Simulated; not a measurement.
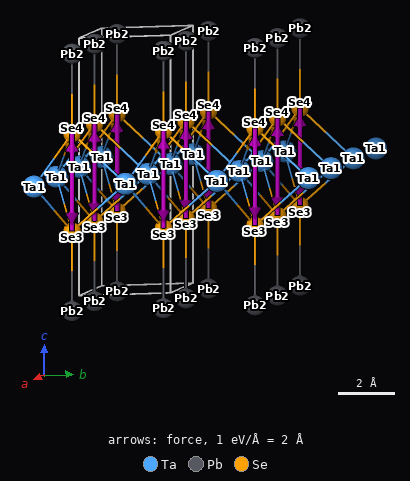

Starting geometry of a crystal of TaPbSe2 (set up in P-6m2) with the computed forces as purple arrows. Style: ball-and-stick. Shown: the cell of the calculation, repeated 3 × 3 × 1 with one cell outlined, slightly off an axis.

Case: the database's cell, atoms relaxed.

These are results of DFT PBE, scalar-relativistic, plane waves, PAW, not measurements. Settings: plane-wave cutoff 420 eV; k-point mesh 15 × 15 × 6; occupations gaussian; smearing width 0.1 eV; no spin polarisation; atoms relaxed in a fixed cell; force threshold 0.01 eV/Å; at most 40 steps.

**Is this structure relaxed? If not, where do the atoms go?**

It isn't relaxed: the largest force vector, on Se atoms, is 1.68 eV/Å. The atoms end up moving mostly along the starting forces (cosine between the two patterns 1.00). The largest moves, 0.11 Å, are those of Se3 and Se4. Se4 goes along −c. Pb and Ta stay in place. The lattice vectors keep their values. Near-neighbour distances that change, for instance: Pb2–Se3 2.898 → 3.012 Å, Ta1–Se3 2.665 → 2.590 Å. Among the angles between lasting bonds that change: Se3–Ta1–Se4 83.6° → 79.9°, Se3–Ta1–Se3 80.4° → 83.2°, Ta1–Se3–Ta1 80.4° → 83.2°. The space group stays P-6m2 (No. 187). The energy falls by 49.2 meV per atom in 3 accepted moves (4 points after the start). The largest force component goes from 1.7 to 0.00053 eV/Å. 1 step only repeated the SCF at the same geometry. Cost: 4 min on 1 thread of Intel(R) Xeon(R) Platinum 8175M CPU @ 2.50GHz (Skylake/Cascade Lake) (shared host), peak memory 0.7 GiB.
